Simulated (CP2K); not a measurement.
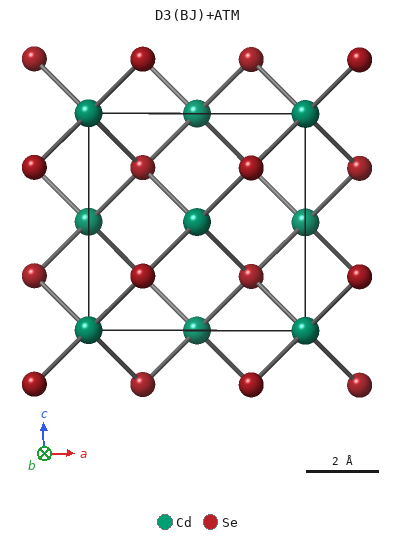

A crystal of CdSe (set up in F-43m), relaxed (cell and atoms) with several dispersion corrections. The picture shows the result with D3(BJ)+ATM. Style: ball-and-stick. Shown: the larger cell on standard axes (4 times the calculation's cell), along the b axis.

Computed with CP2K 2026.2: revPBE, GTH-PBE with UZH-DZVP basis. Settings: k-point mesh 6 × 6 × 6; occupations fermi-dirac; smearing width 0.05 eV; optimiser BFGS; no spin polarisation.

| dispersion correction | volume (Å³/atom) | a (Å) | b (Å) |
| --- | --- | --- | --- |
| D3(BJ)+ATM | 28.426 | 6.102 | 6.107 |
| D3(BJ) | 28.355 | 6.097 | 6.102 |
| D3 | 28.308 | 6.093 | 6.099 |
| D4 | 28.612 | 6.116 | 6.119 |
| none | ? | ? | ? |

### Fill in the missing row.

With none the volume is the largest of the series, above D4 (28.612). The calculation gives 30.744 Å³/atom (a = 6.271 Å, b = 6.255 Å). In order of volume: D3 < D3(BJ) < D3(BJ)+ATM < D4 < none; the spread is 8.6 %.

Whether another phase lies lower wasn't checked.

Time and hardware: 5 timed runs behind this (inputs of 2 atoms) needed 61 to 91 s of wall time each (median 67 s), on one thread of Arm Neoverse V1. Among them: revPBE+D4 cell relaxation, 61 s; revPBE cell relaxation, 86 s. This isn't a like-for-like benchmark. The hosts were shared, so the times are rough.
